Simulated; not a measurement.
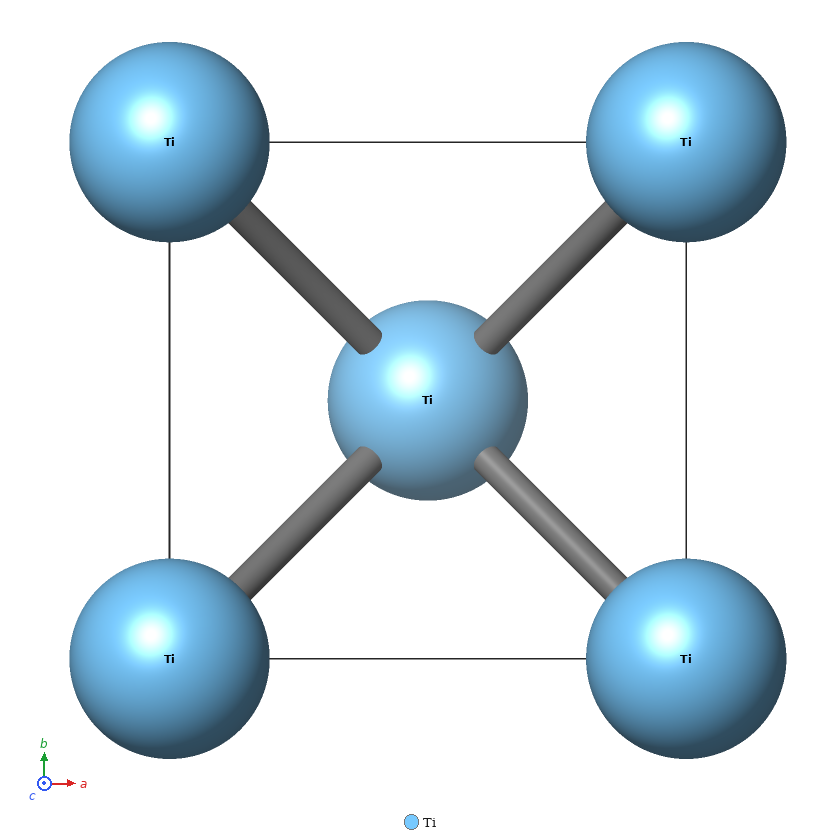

A ball-and-stick rendering, viewed along the c axis. The parallelepiped is the conventional unit cell.

Cell: a = 3.28 Å, b = 3.28 Å, c = 3.03 Å, α = 90.00°, β = 90.00°, γ = 90.00°.

The composition is Ti.

### What lattice type does the structure have?

Body-centred tetragonal.

### In how many dimensions do the bonds extend?

The bonds build a three-dimensional framework.

The structure was taken from a structure based on an entry of the Crystallography Open Database. The cell was then strained or its atoms displaced on purpose. A calculation with the program used it as input.

A run of the PBEsol single point behind this took 0.77 s (wall time) on 2 threads of Intel Xeon 6975P-C (Granite Rapids), with a peak memory of 0.39 GiB. The host was shared, and the program was a development build.
